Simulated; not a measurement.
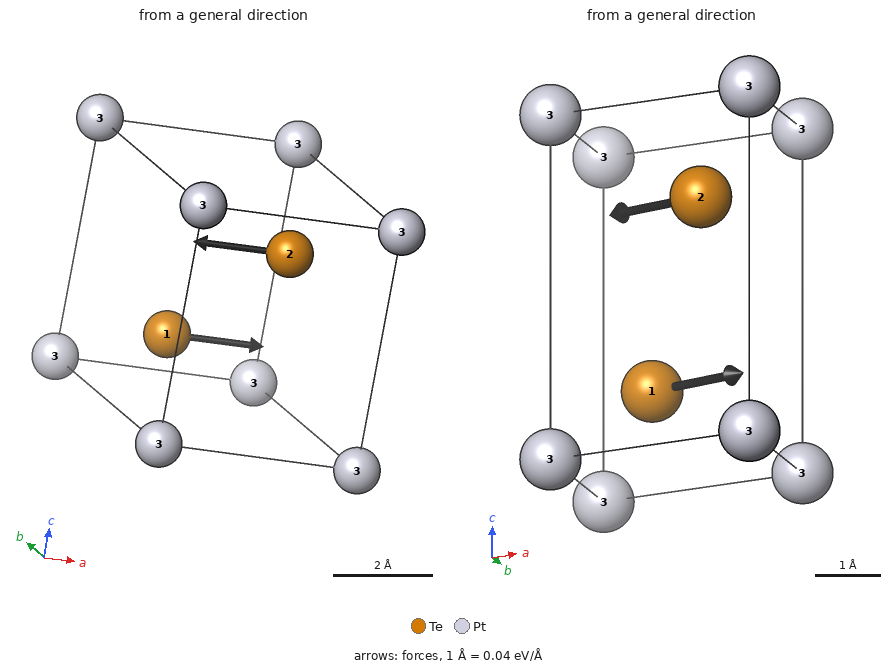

Spheres-only representation of a periodic structure, projected from two general directions. One simulation cell is framed, with atoms on its boundary repeated. The arrows are the computed forces on the atoms.

System: Te₂Pt. Electronic-structure method: unnamed code, DFT PBE, spin-orbit coupling, plane waves, PAW. Parameters: plane waves up to 420 eV, a 10×10×6 k-point mesh, Gaussian smearing of 0.05 eV, no moments seeded, so the run stays non-magnetic, spinor wavefunctions.

Is this an equilibrium geometry?

Answer. No. The atoms still feel forces of up to about 0.061 eV/Å, above a usual threshold of 0.01 to 0.03 eV/Å.

Which atom is furthest from force balance?

Answer. Te1 and Te2, about 0.061 eV/Å.

It derives from a structure as deposited in the Crystallography Open Database. The cell was then strained or its atoms displaced on purpose. An electronic-structure calculation with the program was run on it.

Timing: the PBE single point with spin-orbit coupling behind this (3 atoms in its input) took 67 s (wall time) on 4 threads of Arm Neoverse V2, with a peak memory of 2 GiB. The host was shared, and the program was a development build.
